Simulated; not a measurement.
Cell and atoms:

```
CELL_PARAMETERS angstrom
4.05474 0.00000 0.00000
-2.02737 3.51151 0.00000
0.00000 0.00000 19.90303
ATOMIC_POSITIONS crystal
In 0.33333 0.66667 0.16642
Ga 0.66667 0.33333 0.33311
P 0.66667 0.33333 0.21376
P 0.33333 0.66667 0.03671
In 0.00000 0.00000 0.49975
Ga 0.33333 0.66667 0.66645
P 0.33333 0.66667 0.54709
P 0.00000 0.00000 0.37004
In 0.66667 0.33333 0.83309
Ga 0.00000 0.00000 0.99978
P 0.00000 0.00000 0.88042
P 0.66667 0.33333 0.70338
```

Question: Characterise the structure given above.

Answer: Chemical formula InGaP$_{2}$. The symmetry is that of R3m (No. 160), on a rhombohedral (trigonal R) lattice. Counting shared atoms by their share gives 3 In, 3 Ga, 6 P, or 12 atoms. Each In atom has four P in a tetrahedral arrangement at 2.52 to 2.58 Å around it. The Ga atoms are each bonded to four P in a tetrahedral arrangement at 2.38 to 2.45 Å. P takes two kinds of site: 3a with three In and one Ga in a distorted tetrahedral arrangement (2.52 Å to In, 2.38 Å to Ga); 3a with three Ga and one In in a tetrahedral arrangement (2.45 Å to Ga, 2.58 Å to In). The bonds build a three-dimensional framework.

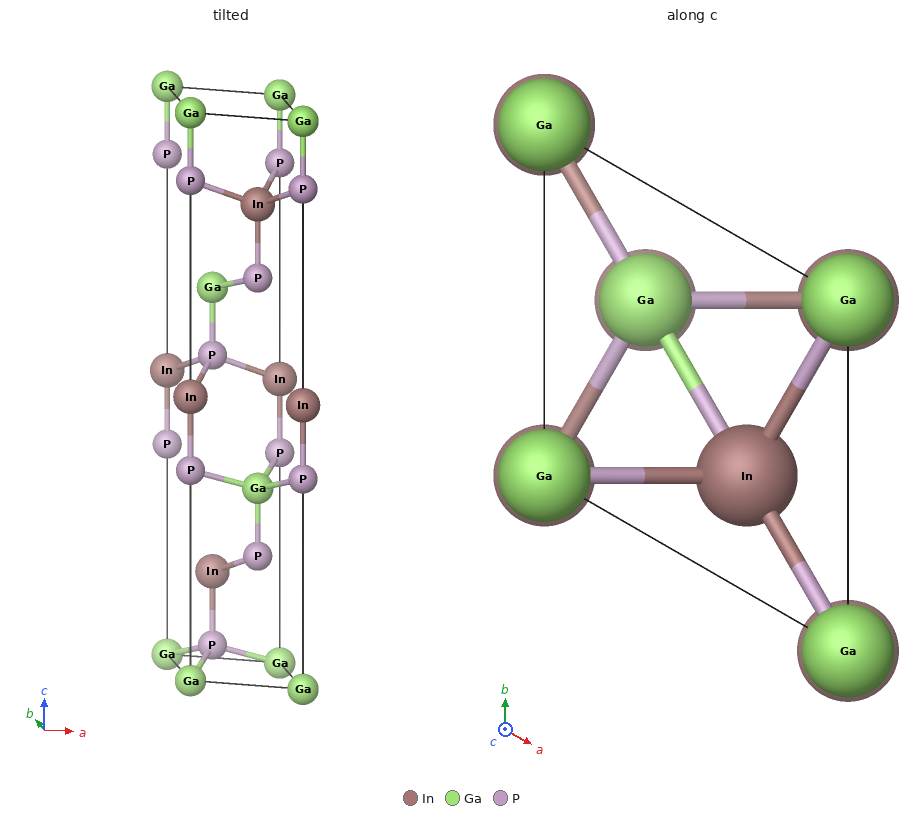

This ball-and-stick model is shown slightly off an axis and along the c axis. Thin lines show the conventional unit cell, with boundary atoms drawn in all their periodic places. Colours: indium brown, gallium green, phosphorus pink.

The initial geometry was a structure listed in the Materials Project. Earlier steps of the study, as a rule a relaxation of our own, may have changed the cell and positions, so they can lie some per cent off the listed ones. A calculation with the program used it as input.

The PBEsol single point behind this (12 atoms in its input) took 2.3 min of wall time on 2 threads of Arm Neoverse V1, with a peak memory of 1.3 GiB. Launch command: `dft run input.yaml --threads 2 --pin off --max-ram 5120MiB --backend cpu --events-out ev --progress --plain --runs-dir out`. The host was shared with other jobs. The program was a development build.
